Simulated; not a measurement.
# SnTe2Pb: ab initio molecular dynamics

Aim: for SnTe2Pb, follow short trajectories in a supercell.

Program: an electronic-structure code. Level of theory: DFT PBEsol, scalar-relativistic, plane waves, PAW. These are calculated values, not measurements.

## Step 1: Starting point

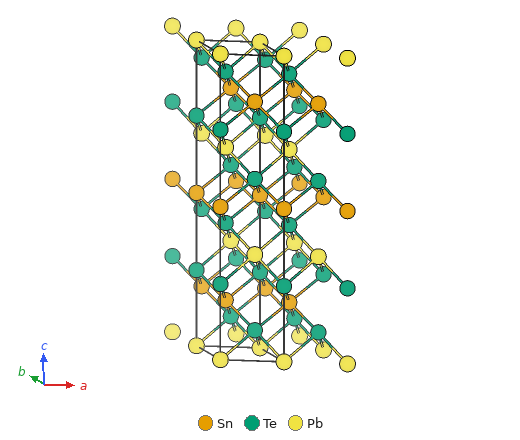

Start, viewed slightly off an axis; tin amber, tellurium teal, lead yellow. 2×2×1 cells are drawn. Atoms on the faces are drawn again on the opposite ones. The cell drawn here is the conventional one.

Structure file:

```xyz
4
Lattice="2.2822 1.3176 7.4586 -2.2822 1.3176 7.4586 0.0000 -2.6353 7.4586" Properties=species:S:1:pos:R:3 pbc="T T T"
Sn    0.0000    0.0000   11.1879
Te    0.0000    0.0000    5.5374
Te    0.0000    0.0000   16.8384
Pb    0.0000    0.0000    0.0000
```

The structure comes from the Materials Project (structure only).

## Step 2: A first look at the start

Contents of input.yaml:

```yaml
crystal:
  lattice:
    - [2.2822059927, 1.3176322443, 7.4586139763]
    - [-2.2822059927, 1.3176322443, 7.4586139763]
    - [0.0, -2.6352644885, 7.4586139763]
  atoms:
    - { symbol: Sn, position: [0.5, 0.5, 0.5] }
    - { symbol: Te, position: [0.24747241, 0.24747241, 0.24747241] }
    - { symbol: Te, position: [0.75252759, 0.75252759, 0.75252759] }
    - { symbol: Pb, position: [0.0, 0.0, 0.0] }
basis:
  ecutwfc: 420
kpoints:
  mp_grid: { grid: [6, 6, 6] }
hamiltonian:
  xc: pbesol
scf:
  occupations: { method: gaussian, width: 0.1 }
output:
  forces: true
  stress: true
  eigenvalues: true
```

Launch:

```
dft run input.yaml --threads 4 --pin off --max-ram 5120MiB --backend cpu --events-out ev --progress --plain --runs-dir out
```

Log:

```text
Warning: RAYON_NUM_THREADS=4 ignored (pool sized by the plan → 4); use --threads N
basis.fft_grid_basis auto: the FFT boxes are laid along the combinations [[1, 0, -1], [0, 1, -1], [0, 0, 1]] of the cell's own vectors, 4.564, 4.564 and 7.910 Å long. The dense box has 32×32×54 points. Along the cell's own vectors, as sized, it would have 54×54×54, 2.85 times as many. Of the 12 symmetry operations that the crystal satisfies within crystal.symmetry.tolerance (time reversal apart; of a slab, those that keep its plane) the dense box along the cell's own vectors carries 12, and the one as laid loses 8 of those. basis.fft_grid_basis: typed keeps the cell's own vectors: state it where this run's energies or levels are differenced outside the engine with another run's, or held beside a run that keeps those vectors.
Engine: dft, x86_64-unknown-linux-gnu
Pseudopotentials: kind: paw
Pseudopotential: Sn, paw, valence charge 14, recommended cutoff 420 eV (normal), Sn.paw
Pseudopotential: Te, paw, valence charge 16, recommended cutoff 420 eV (normal), Te.paw
Pseudopotential: Pb, paw, valence charge 14, recommended cutoff 420 eV (normal), Pb.paw
Functional definition: PBEsol
  exchange = pbesol_x
  correlation = pbesol_c
Crystal: 4 atoms, lattice volume = 134.573 Å³
Basis set: ecut = 420 eV, 2671 PW (Γ), FFT grids on a1−a3, a2−a3, a3, exchange–correlation on 64×64×108 points (8 copies of the dense FFT grid, shifted against one another)
Bands: 36, of which v1, the nominal top of the filled ones, is band 30 counted from 1 (29 counted from 0)
Symmetry: 12 space group operations
Space group: R-3m (ITA 166), of the structure as read, at distance tolerance 5.1e-5 Å
k-points: 32 of 216
Non-local potential: Sn, projectors of the file, l = 0: 2, l = 1: 2, l = 2: 2, l = 3: 2
Non-local potential: Te, projectors of the file, l = 0: 2, l = 1: 2, l = 2: 2, l = 3: 2
Non-local potential: Pb, projectors of the file, l = 0: 2, l = 1: 2, l = 2: 2, l = 3: 2
PAW form: soft (Blöchl's): semilocal exchange-correlation on the pseudo side does not see the compensation charge
PAW frozen core: Sn, regenerated for the run's functional, and the local potential with it (the file was generated under x = pbe(κ = 0.804, μ = 0.2195149727645171), c = pbe(β = 0.06672455060314922))
PAW frozen core: Te, regenerated for the run's functional, and the local potential with it (the file was generated under x = pbe(κ = 0.804, μ = 0.2195149727645171), c = pbe(β = 0.06672455060314922))
PAW frozen core: Pb, regenerated for the run's functional, and the local potential with it (the file was generated under x = pbe(κ = 0.804, μ = 0.2195149727645171), c = pbe(β = 0.06672455060314922))
PAW one-centre angular grid: Sn, 590 points (default); XC on 64 Gauss nodes
PAW one-centre angular grid: Te, 590 points (default); XC on 64 Gauss nodes
PAW one-centre angular grid: Pb, 590 points (default); XC on 64 Gauss nodes
Initial density: superposition of atomic densities (neutral atoms: chi_scale 0, normalization atom), corrected by the library's trained network
Initial wavefunctions: pseudopotential atomic-orbital guess
Functional: x = pbesol(κ = 0.804, μ = 0.12345679012345678), c = pbesol(β = 0.046)
SCF iter   1: F=—  HF=-31509.002714 eV  |F-HF|=—  |Δ(HF+E_count)|=         —  Δρ=2.07e-3  dr2=8.47e-3  ethr=1.77e-3  ⟨swp⟩=7.8  Hψ=5022  notcnv=0
preconditioner: auto → Resta (q_TF=auto, 2.385 Å⁻¹)  ε∞=3.2  [insulator: Δε(μ)=0.329 eV  Ē_g=11.835 eV  σ=0.100 eV  W_gap=0.98  n_scr=28 (ndim 8)  ℏωp=17.5 eV  f_vac=0.015  D(μ)=0.03/eV (n_scr^D=0)  ε∞_Penn≈3.2]
SCF iter   2: F=—  HF=-31508.996418 eV  |F-HF|=—  |Δ(HF+E_count)|=   6.30e-3  Δρ=1.08e-3  dr2=1.68e-3  ethr=1.41e-5  ⟨swp⟩=2.0  Hψ=1999  notcnv=0
SCF iter   3: F=—  HF=-31508.996148 eV  |F-HF|=—  |Δ(HF+E_count)|=   2.70e-4  Δρ=2.78e-4  dr2=1.07e-4  ethr=2.80e-6  ⟨swp⟩=2.3  Hψ=2049  notcnv=0
automatic band count: iteration 3 solves 35 bands in place of 36: the levels show a gap, and the empty bands left out lie too high to hold charge; the band table lists the bands solved (type scf.n_extra_bands for more)
SCF iter   4: F=—  HF=-31508.996135 eV  |F-HF|=—  |Δ(HF+E_count)|=   1.32e-5  Δρ=1.25e-4  dr2=2.80e-5  ethr=1.78e-7  ⟨swp⟩=2.2  Hψ=1854  notcnv=0
SCF iter   5: F=—  HF=-31508.996146 eV  |F-HF|=—  |Δ(HF+E_count)|=   1.09e-5  Δρ=4.32e-5  dr2=4.55e-6  ethr=4.67e-8  ⟨swp⟩=2.0  Hψ=1298  notcnv=0
SCF iter   6: F=—  HF=-31508.996146 eV  |F-HF|=—  |Δ(HF+E_count)|=   7.19e-7  Δρ=9.88e-6  dr2=2.64e-7  ethr=7.58e-9  ⟨swp⟩=2.9  Hψ=2038  notcnv=0
SCF iter   7: F=-31508.996147 eV  HF=-31508.996147 eV  |F-HF|=6.29e-10  |Δ(HF+E_count)|=   9.55e-8  Δρ=3.18e-6  dr2=1.59e-8  ethr=1.67e-10  ⟨swp⟩=7.8  Hψ=4870  notcnv=0
SCF 1 converged in 7 iterations: F = -31508.996147 eV  dr2 = 1.59e-8
SCF converged after 7 iterations
Free energy (F): -31508.996147 eV
Harris-Foulkes:  -31508.996147 eV  (|F-HF|=6.29e-10)
Internal energy: -31508.996041 eV  (E = F + TS)
E sigma→0 (E₀):  -31508.996094 eV
Entropy (-TS):   -0.000106 eV (-0.026 meV/atom)
Fermi energy:    8.672672 eV
--- Per-component energies (eV) ---
  E_band       = -703.181502
  E_kinetic    = 833.536504
  E_local      = -4658.780452  (includes V_loc(G=0)·N_el)
  E_nonlocal   = -294.725347
  E_hartree    = 2648.801064
  E_xc         = -845.373182
  E_vxc        = -437.959968  (∫ρ·V_xc dr)
  E_paw        = -23485.482717  (= ΣΔE_a)
  E_vpaw       = -1442.858394  (= ΣTr[D̂ρ^β])
  E_aug_tail   = -0.000335  (compensation charges beyond the density's cutoff)
  E_ewald      = -5708.068164
  E_core_change = 1.096587  (= ΣΔE_core)
  E_smearing   = -0.000106  (= −TS)
  E_closure    = 0.000000  (closes the sum)
  Σ components = -31508.996147   (vs F -31508.996147, Δ=0.00e0)
--- Forces (eV/Å), atoms counted from 1 ---
  atom   1  Sn    -0.00000000     0.00000000     0.00000000
  atom   2  Te     0.00000000    -0.00000000    -0.01268960
  atom   3  Te     0.00000000     0.00000000     0.01268960
  atom   4  Pb    -0.00000000     0.00000000     0.00000000
  max |Σ_I F_I| component: 2.10e-30 eV/Å
--- Stress (GPa, compression-positive) ---
       -1.747235       0.000000      -0.000000
        0.000000      -1.747235       0.000000
       -0.000000       0.000000      -1.726400
  P = ⅓ Tr σ = -1.7403 GPa (-17.403 kbar)
--- Band table (eV; the first three rows and the last of 32) ---
  k-point 0: bands = ["-27.9450", "-27.9450", "-27.9449", "-27.9449", "-27.9406", "-27.9406", "-27.9401", "-27.9401", "-27.9401", "-27.9399", "-12.9511", "-12.9511", "-12.9443", "-12.9422", "-12.9422", "-8.4503", "-8.4503", "-8.4296", "-8.4259", "-8.4259", "-3.6623", "-2.3902", "0.0957", "3.3311", "6.8733", "6.8733", "6.8783", "7.2558", "7.2558", "8.4944", "8.8474", "9.3756", "9.3756", "12.1438", "12.1438"]
  k-point 1: bands = ["-27.9450", "-27.9450", "-27.9449", "-27.9448", "-27.9406", "-27.9405", "-27.9402", "-27.9400", "-27.9400", "-27.9398", "-12.9527", "-12.9503", "-12.9436", "-12.9424", "-12.9415", "-8.4566", "-8.4470", "-8.4289", "-8.4258", "-8.4247", "-3.4580", "-2.2979", "0.2543", "2.6941", "5.6021", "6.6249", "6.7151", "6.8252", "7.2953", "7.8129", "9.9632", "10.0780", "10.3197", "11.7573", "11.8723"]
  k-point 2: bands = ["-27.9451", "-27.9450", "-27.9448", "-27.9447", "-27.9406", "-27.9403", "-27.9402", "-27.9399", "-27.9398", "-27.9396", "-12.9561", "-12.9494", "-12.9440", "-12.9407", "-12.9395", "-8.4705", "-8.4431", "-8.4329", "-8.4193", "-8.4188", "-2.9044", "-2.1311", "0.3826", "1.7960", "4.3583", "6.1625", "6.3338", "6.3366", "6.5836", "7.1878", "10.3406", "11.0730", "11.0955", "11.6391", "11.6516"]
  k-point 31: bands = ["-27.9450", "-27.9450", "-27.9449", "-27.9449", "-27.9405", "-27.9405", "-27.9403", "-27.9403", "-27.9400", "-27.9400", "-12.9511", "-12.9511", "-12.9443", "-12.9422", "-12.9422", "-8.4503", "-8.4503", "-8.4295", "-8.4259", "-8.4259", "-3.2245", "-3.1269", "1.1144", "2.3025", "7.0030", "7.0030", "7.0038", "7.0038", "7.6374", "7.7420", "10.1123", "10.4603", "10.4603", "10.5296", "10.5956"]
```

It took 1.8 s on 4 threads of an x86-64 CPU, shared host; peak memory 0.56 GiB.

The cell is taken as given, not relaxed at this level.

(Part 1 of 2 ends here.)
